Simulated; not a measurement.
Na$_{3}$Hg. A set of calculations on one system.

Space group R-3m. The cell comes from a database of computed structures, not from a measurement.

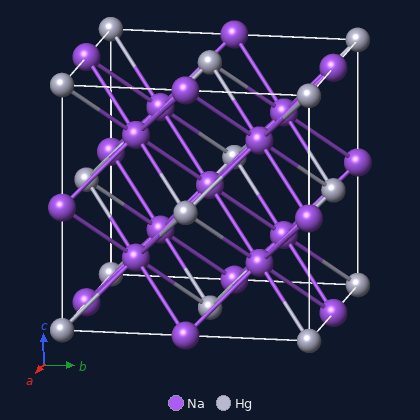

The conventional cell.

The calculation's input:

```
crystal:
  lattice:
    - [2.6879189201, 1.5518707121, 4.4008642451]
    - [-2.6879189201, 1.5518707121, 4.4008642451]
    - [0.0, -3.1037414242, 4.4008642451]
  atoms:
    - { symbol: Na, position: [0.5, 0.5, 0.5] }
    - { symbol: Na, position: [0.25036558, 0.25036558, 0.25036558] }
    - { symbol: Na, position: [0.74963442, 0.74963442, 0.74963442] }
    - { symbol: Hg, position: [0.0, 0.0, 0.0] }
basis:
  ecutwfc: 420
  fft_grid_basis: typed
kpoints:
  mp_grid: { grid: [9, 9, 9] }
hamiltonian:
  xc: pbe
scf:
  occupations: { method: gaussian, width: 0.05 }
output:
  forces: true
  stress: true
  eigenvalues: true
  bader: true
  write_density: true
  volumetric_format: npy
  elf: true
```

Run with:

```sh
dft run input.yaml --threads 1 --pin off --max-ram 2560MiB --backend cpu --events-out ev --progress --plain --runs-dir out
```

The picture shows the conventional cell (a = 7.61 Å, b = 7.61 Å, c = 7.61 Å, α = 89.90°, β = 89.90°, γ = 89.90°).

These are results of DFT PBE, scalar-relativistic, plane waves, PAW, not measurements.

Core electrons are frozen (PAW), so the maps are meaningful between the atoms, not at the nuclei.

### 1. Bonding charge

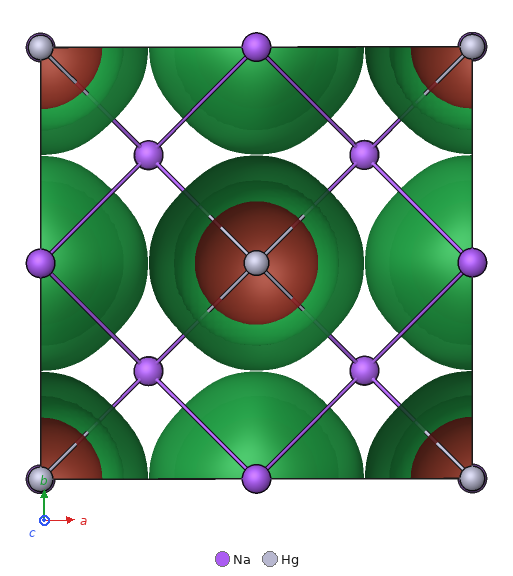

Bonding charge density, ρ(crystal) − Σ ρ(neutral atoms): green surfaces at +0.01 and red ones at −0.01 e/Å³, in the conventional cell seen along the c axis (the regions close to the nuclei are left out). Cores are masked to 1.0 Å (Na) and 0.9 Å (Hg).

Q: Describe the bonding charge.

A: Hg–Na (3.29 Å): Δρ is +0.011 e/Å³ at the midpoint. Na–Na (3.29 Å): Δρ is about zero at the midpoint. Over the whole cell, outside the masked cores, the largest gain, 0.012 e/Å³, lies 1.7 Å from a mercury nucleus and 2.2 Å from a sodium one, and the largest loss lies at the edge of the masked core of Hg. In all about 0.09 e an atom is rearranged against the free atoms.

### 2. States by energy

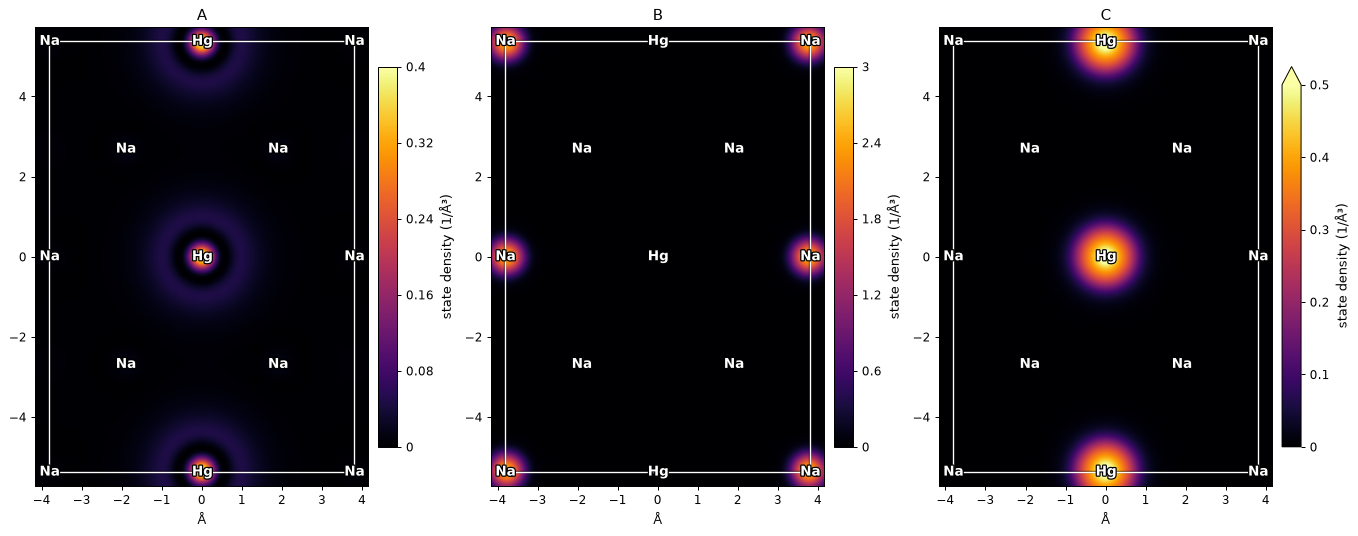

Na$_{3}$Hg: densities of the states in three energy windows, on the (110) plane of the conventional cell.

Q: The windows, about the Fermi level, are −25.01 to −24.95 eV, −7.11 to −6.96 eV and −5.8 to −4.4 eV. Which panel shows which?

A: Panel A: −5.8 to −4.4 eV, a separate group of bands, mainly Hg 6s (70 %) and Na 3s (25 %).
Panel B: −25.01 to −24.95 eV, a separate group of bands (semicore or deep states), mainly Na 2p (over 95 %).
Panel C: −7.11 to −6.96 eV, a separate group of bands, mainly Hg 5d (over 95 %).
The characters are Löwdin shares on a minimal set of atomic orbitals.

### 3. Moving an atom

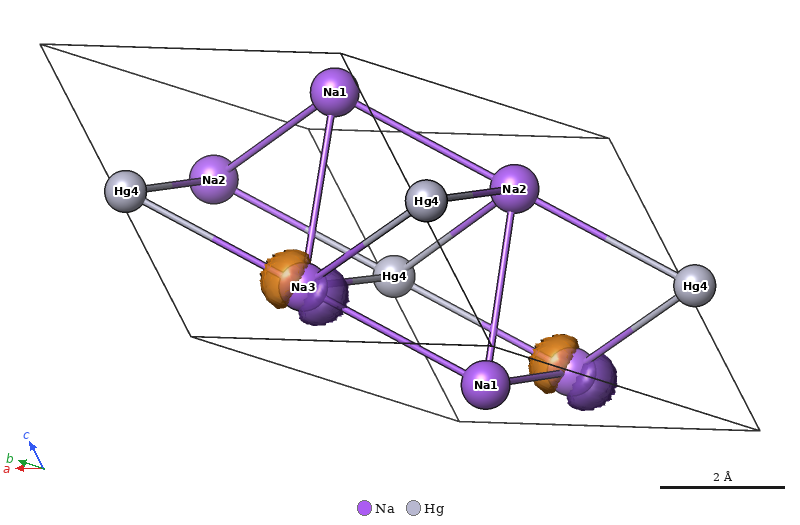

Na$_{3}$Hg: one atom of the 4-atom cell (and its periodic copies) was moved a little. Density after less density before, orange at +0.5 and purple at −0.5 e/Å³, seen at an oblique angle; cell a = 5.39 Å, b = 5.39 Å, c = 5.39 Å, α = 59.88°, β = 59.88°, γ = 59.88°. The lobes lie largely inside the PAW sphere, where the density is a smoothed one.

Q: Find the displaced atom and its direction.

A: Na3 moved towards the orange lobe, up and to the left in the picture. In the run the shift was 0.05 Å along [1 1 1] in the axes of the cell drawn.

Q: How much does the computed force on the atom change?

A: The force on it changes by 0.07 eV/Å along the move, against it: a stiffness of about 1.4 eV/Å² for this sublattice shift.

### 4. Taking out a sublattice

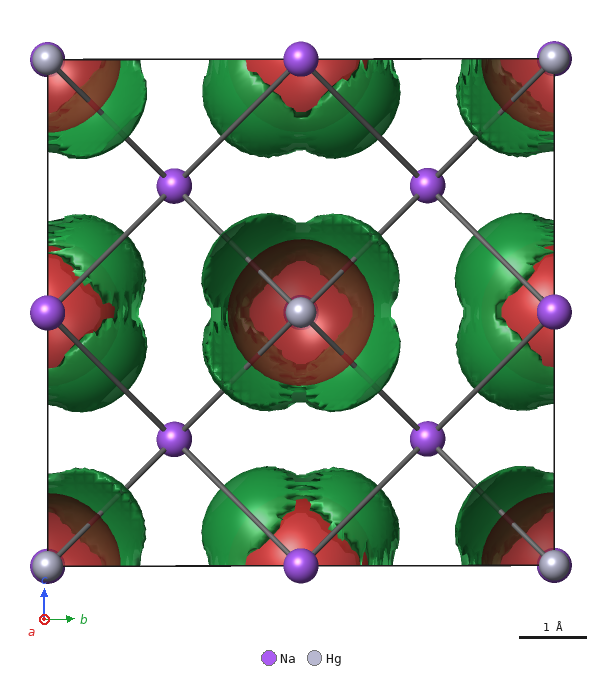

*Density of the crystal less the densities of its Na sublattice and of the rest (Hg), each computed alone with the atoms in place (the rest without spin, the Na sublattice without): green surfaces at +0.01 and red ones at −0.01 e/Å³, in the conventional cell seen along the a axis (the regions close to the nuclei are left out). Cores are masked to 1.0 Å (Na) and 0.9 Å (Hg).*

Q: Which way does charge flow, and where does it go?

A: Over the whole cell, outside the masked cores, the largest gain, 0.012 e/Å³, lies 1.6 Å from a mercury nucleus and 1.7 Å from a sodium one, and the largest loss lies at the edge of the masked core of Hg.
- About 0.1 e is rearranged for each Na atom.
- By Bader's partition Na carries +0.62 e, so it gives electrons to the rest. Among metals such charges hang on how the charge between the atoms is shared out.

Q: How much energy binds the Na sublattice to the rest, with both frozen?

A: E(crystal) − E(Na sublattice) − E(rest) is −0.4 eV for each Na atom (negative: bound). The references are the frozen sublattices, not the elements, so this isn't a formation energy. A moment in a sublattice run without spin would make it less negative.

### 5. Change of volume

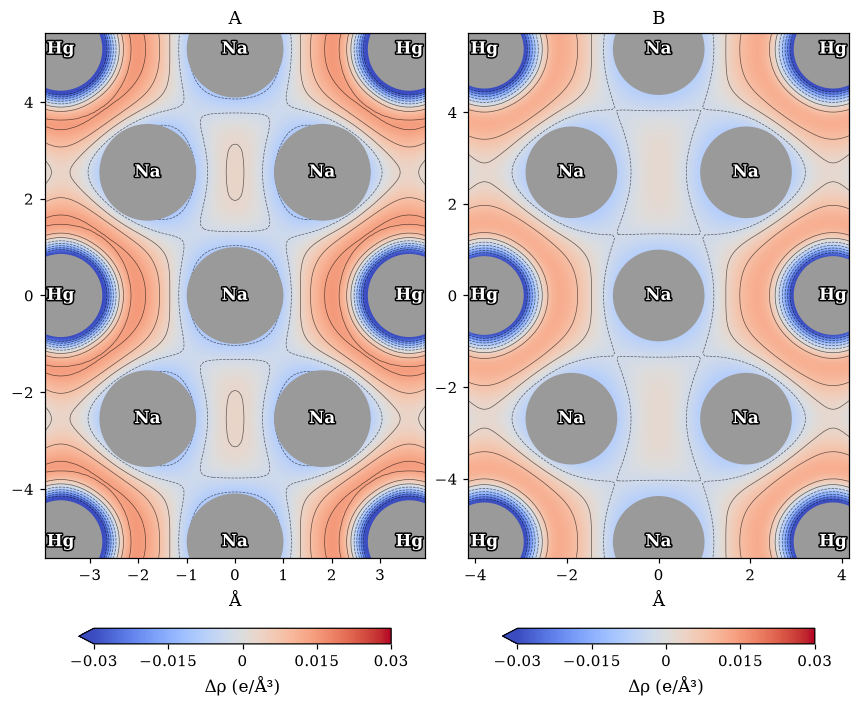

Na$_{3}$Hg: deformation density on the (101) plane of the conventional cell at two volumes, with the same fractional coordinates and one colour scale. Grey discs cover the cores.

Q: How do the two volumes compare, and how does the bonding charge respond?

A: B is the larger cell: A has 85 % of the volume of B.
From B to A, Hg–Na goes from 3.29 to 3.12 Å, and Δρ at its midpoint from +0.011 to +0.014 e/Å³.
The pressure is 0.7 GPa in B and 4.4 GPa in A.
The rearranged charge is 0.09 e an atom in B and 0.10 e in A.

### 6. Putting it together

The two pressures give a mean stiffness −ΔP/Δln V of about 22 GPa over this range, with the atoms held at their fractional positions.

Run times: 20 s (base cell), 5.2 s (state densities), 22 s (moved atom), 3.7 s (the rest), 14 s (sublattice Na) and 20 s (scaled cell), on 1 thread of Intel(R) Xeon(R) 6975P-C (Granite Rapids), with other jobs on the host.
